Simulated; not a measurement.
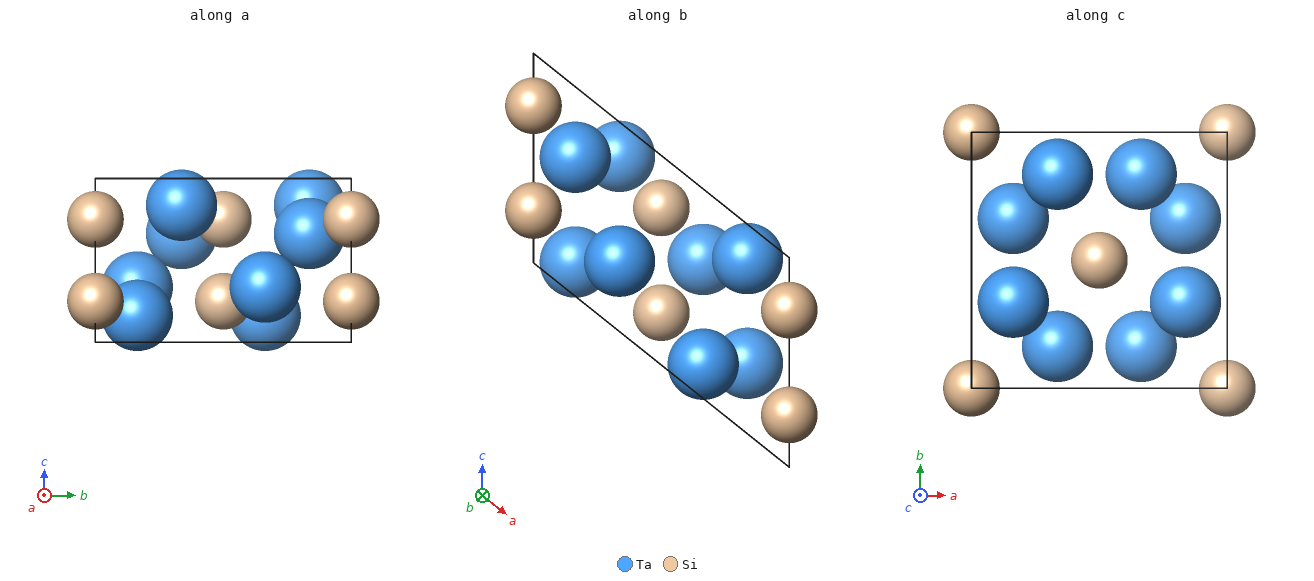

Spheres-only representation of a periodic structure, projected along the a axis, along the b axis and along the c axis. The parallelepiped is the conventional unit cell.

The cell measures a = 7.89 Å, b = 6.17 Å, c = 5.05 Å, α = 90.00°, β = 128.62°, γ = 90.00°.

The composition is Ta2Si.

### Which of the Bravais lattices applies?

Base-centred monoclinic.

### Identify the space group.

C2/c (No. 15), with Ta on 8f and Si on 4e.

Source of the structure: a structure listed in the Materials Project. The cell was then strained or its atoms displaced on purpose. It was set up as input for a calculation with the program.

Time and hardware: the r2SCAN relaxation behind this was stopped at its time limit after 6.8 min of wall time on one thread of AMD EPYC 7R43 (Zen 3). Shared host; development build.
